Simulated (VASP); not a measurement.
System: zincblende CdS, space group F-43m, 2 atoms in the primitive cell.

```
Cd S
1.0
     0.00000    2.94295    2.94295
     2.94295    0.00000    2.94295
     2.94295    2.94295    0.00000
Cd S
1 1
Direct
  0.00000 0.00000 0.00000
  0.75000 0.75000 0.75000
```

Computed with VASP 6.6.1: PBE, VASP PAW PBE potentials, release 64 (Cd, S), no spin polarisation, no spin-orbit coupling, 7×7×7 k mesh in the self-consistent step, 520 eV cutoff, Fermi-Dirac smearing of 0.02 eV.

What will the density of states look like?

There is a gap; over the k points computed it is 1.09 eV. By projected weight, the top eV of the valence band is S p (77 %) and Cd d (14 %).

The density of states was taken on a 11×11×11 mesh with the tetrahedron method. LDA, GGA and most meta-GGA functionals understate gaps. The usual form of CdS is wurtzite, though both occur.

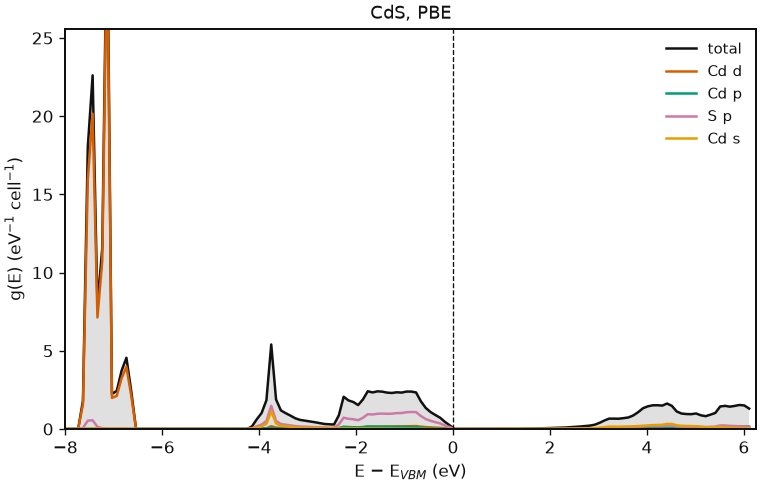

Density of states. Energies are counted from the top of the valence band. The partial curves are projected inside the PAW spheres; the rest of the total lies in parts that aren't drawn and between the spheres.

Timing: the VASP run behind this (2 atoms in its input) took 13 s (wall time) on one MPI rank of Intel Xeon 6975P-C (Granite Rapids). Command: `mpirun -np 1 vasp_std > vasp.out`. The host was shared with other jobs, which can slow a run.
